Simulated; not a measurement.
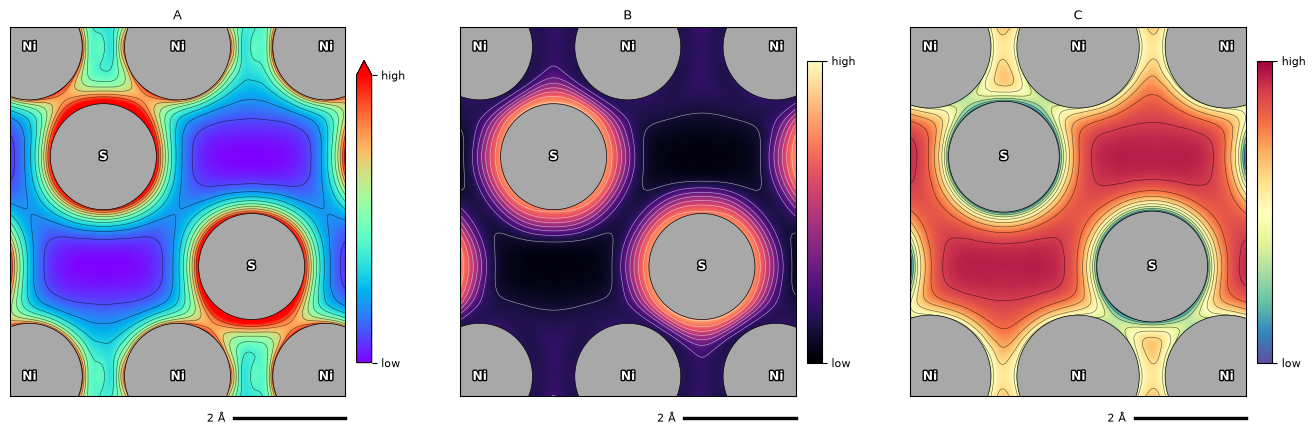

NiS: 3 fields on the (110) plane of the conventional cell, with unlabelled colour scales. Grey discs cover the atomic cores.

Space group P6₃/mmc; the program warned that a starting moment wasn't kept; spin-polarised, but the moments vanished.

These are results of an electronic-structure code, Kohn-Sham DFT of a periodic cell, PBE, built-in PAW, not measurements.

### Match the panels to the quantities (electron localisation function, electrostatic potential energy of an electron and valence pseudo-density).

Panel A: valence pseudo-density. Panel B: electron localisation function. Panel C: electrostatic potential energy of an electron (low next to the atoms, rising into the space between them). From the grid: Ni–S (2.39 Å): ρ is about 0.46 e/Å³ halfway; the ELF peaks at about 0.85 in the valence shell of S, 0.8 Å from its nucleus, and is about 0.45 at the midpoint.

The PBE single point behind this (4 atoms in its input) took 10 s of wall time on 2 threads of Intel Xeon at 2.7 GHz, with a peak memory of 0.44 GiB. The host was shared, so the time is rough. The program was a development build.
